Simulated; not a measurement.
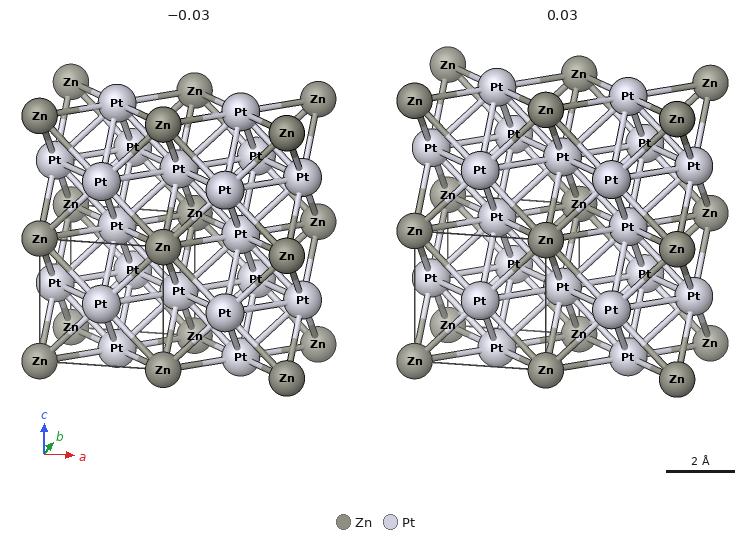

Crystalline ZnPt3 (set up in Pm-3m), under equal strain along all axes (cell held, atoms fixed by symmetry), with energies (extrapolated to zero smearing) counted from the relaxed crystal, which is the row at zero. The picture shows the first and the last member. A ball-and-stick model of the cell of the calculation, repeated 2 × 1 × 2 with one cell outlined, seen slightly off an axis.

Computed with an electronic-structure code: DFT PBEsol, scalar-relativistic, plane waves, PAW. Set-up: plane-wave cutoff 420 eV; k-point mesh 14 × 14 × 14; occupations gaussian; smearing width 0.1 eV; no spin polarisation.

```tsv
strain	energy (meV/atom)	a (Å)
−0.03	102.61	3.758
−0.02	43.57	3.797
−0.01	10.38	3.836
0.0	0.00	3.875
0.01	?	?
0.02	36.98	3.952
0.03	79.69	3.991
```

### Fill in the missing row.

A parabola through three neighbouring rows (0.0, 0.02, 0.03) gives, with Lagrange weights, (0.3333)(0.00) + (1.0000)(36.98) + (−0.3333)(79.69) = 10.42 meV/atom. The calculation gives 9.68 meV/atom (a = 3.913 Å). The estimate is 0.74 meV/atom too high. From the first member to the last: Pt–Zn 2.658 → 2.822 Å, Pt–Pt 2.658 → 2.822 Å.

The whole series:

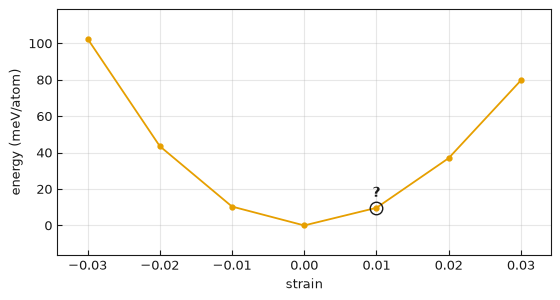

Whether another phase lies lower wasn't checked.

Time and hardware: 7 of the runs behind this (PBEsol single point; inputs of 4 atoms) took 13 to 21 s of wall time each (median 17 s), on one thread of Arm Neoverse V1. Launch command: `dft run input.yaml --threads 1 --pin off --max-ram 2560MiB --backend cpu --events-out ev --progress --plain --runs-dir out`. The hosts were shared, so the times are rough. The program was a development build.
